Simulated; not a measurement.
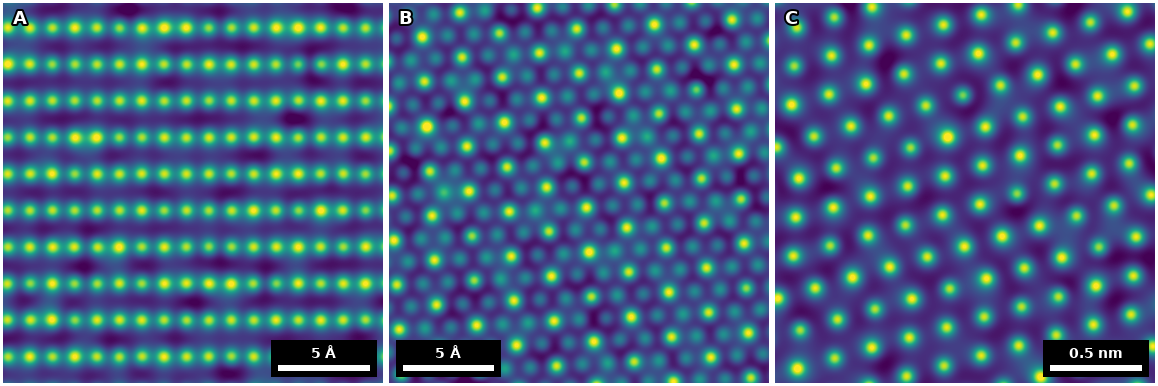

Three views of Co (P6_3/mmc, No. 194) along different zone axes. Simulated as the projected potential of neutral atoms (B = 0.8 Å²) blurred by a 0.56 Å probe, the thin-sample limit of integrated differential phase contrast. The speckle of an amorphous layer was added. Structure used: coordinates from a relaxation with DFT r2SCAN, scalar-relativistic, plane waves, PAW.

Space group P6_3/mmc (No. 194). a = 2.472 Å, b = 2.472 Å, c = 8.076 Å, α = 90.00°, β = 90.00°, γ = 120.00°
```
atom  site  symmetry       x       y       z
  Co    2a      -3m.  0.0000  0.0000  0.0000
  Co    2c      -6m2  0.3333  0.6667  0.2500
```

> Match the panels to the zone axes [001], [100] and [210].

A is [210]: projected cell 1.24 × 2.02 Å, 90°, plane group p2mm. B is [001]: projected cell 2.47 × 2.47 Å, 120°, plane group p6mm. C is [100]: projected cell 2.14 × 8.08 Å, 90°, plane group p2mg.

Timing: the r2SCAN cell relaxation behind this (4 atoms in its input) took 6.3 min on one thread (processor not recorded). The program was a development build.
